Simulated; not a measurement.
Structure data:

```xyz
12
Lattice="5.1282 0.0000 0.0000 0.0000 5.2113 0.0000 -0.8846 0.0000 5.2210" Properties=species:S:1:pos:R:3 pbc="T T T"
Zr    3.0074    4.9859    4.1278
Zr    3.4497    2.8310    1.5173
Zr    0.7940    2.3803    3.7037
Zr    1.2363    0.2253    1.0932
O    -0.3850    0.8517    4.3922
O     0.0573    1.7540    1.7816
O     2.8096    1.3431    0.1062
O     1.8763    3.9487    2.5043
O     2.3674    1.2625    2.7167
O     1.4340    3.8682    5.1148
O     4.1864    3.4573    3.4394
O     4.6287    4.3596    0.8289
```

Q: Say what kind of structure these coordinates give.

A: The material is ZrO₂. The lattice is primitive monoclinic and the space group P2_1/c (No. 14). Counting shared atoms by their share gives 4 Zr, 8 O, or 12 atoms. Each Zr atom is coordinated by seven O at 2.05 to 2.25 Å. O takes two kinds of site: 4e with three Zr at 2.05 to 2.15 Å; 4e with four Zr at 2.15 to 2.25 Å. Some metal-metal contacts may not be counted. The bonds build a three-dimensional framework.

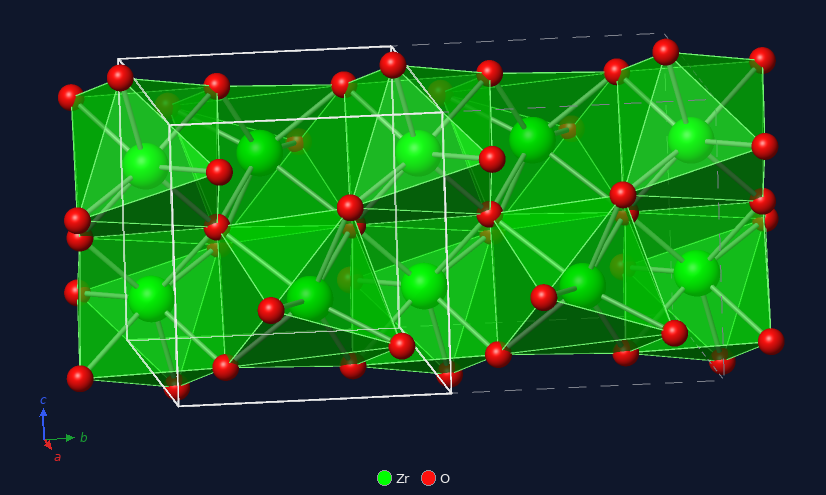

Polyhedral drawing of the structure, looking slightly off an axis. Shown are 1×2×1 repeats of the conventional unit cell, one of them outlined in solid lines. Some neighbours outside the box are added. Colours: zirconium green, oxygen red.

The initial geometry was a structure listed in the Materials Project. Earlier steps of the study may have refined or changed the cell and positions. The program was used for an electronic-structure calculation on it.

A run of the PBEsol single point behind this (48 atoms in its input) took 12 s (wall time) on 4 threads of Arm Neoverse V2, with a peak memory of 2.6 GiB. Launch command: `dft run input.yaml --threads 4 --pin off --max-ram 10240MiB --backend cpu --events-out ev --progress --plain --runs-dir out`. The host was shared, and the program was a development build.
